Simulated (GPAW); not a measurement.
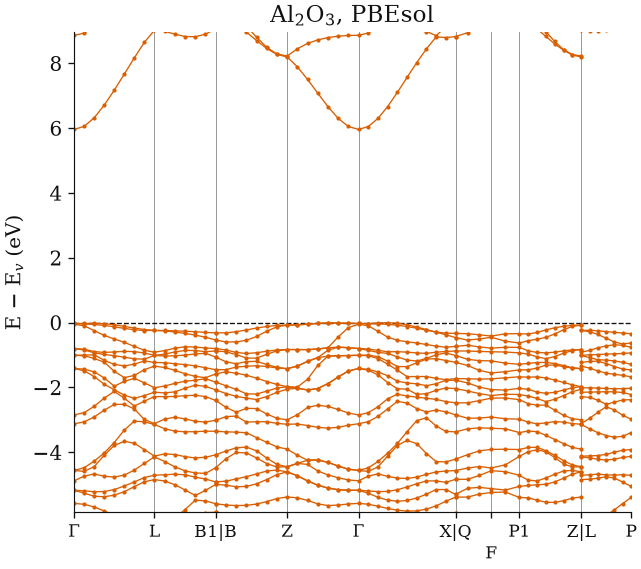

Band structure. Energies are counted from the top of the valence band.

Question: What lattice type does the k path imply?

Answer: A rhombohedral lattice: the path Γ–L–B1|B–Z–Γ–X|Q–F–P1–Z|L–P runs through the special points of its Brillouin zone.

System: Al$_{2}$O$_{3}$, space group R-3, 10 atoms in the primitive cell; a = 4.798 Å, c = 13.388 Å (hexagonal axes).

Computed with GPAW 26.7.0: PBEsol, PAW data sets generated in the run's folder for this functional, no spin polarisation, no spin-orbit coupling, 5×5×5 k mesh, 800 eV cutoff.

Question: What does the band structure say about the gap?

Answer: The bands leave a gap. The gap along this path is 5.96 eV, from the valence-band top between Γ and X to the conduction-band bottom at Γ; the smallest direct gap, at Γ, is only slightly larger at 5.99 eV. At Γ the top valence band lies only 0.02 eV lower.

LDA, GGA and most meta-GGA functionals understate gaps. The cell is at 5 GPa in this functional. The usual form of Al2O3 is corundum. In reduced coordinates of the cell that was run, L is (0.5, 0, 0), B1 is (0.5, 0.231, −0.231), B is (0.769, 0.5, 0.231), Z is (0.5, 0.5, 0.5), X is (0.365, 0, −0.365), Q is (0.635, 0.365, 0), F is (0.5, 0.5, 0), P1 is (0.635, 0.635, 0.231) and P is (0.769, 0.365, 0.365).

Time and hardware: the PBEsol band structure behind this (10 atoms in its input) took 6.8 min of wall time on one thread of Arm Neoverse V1. The host was shared with other jobs, which can slow a run.
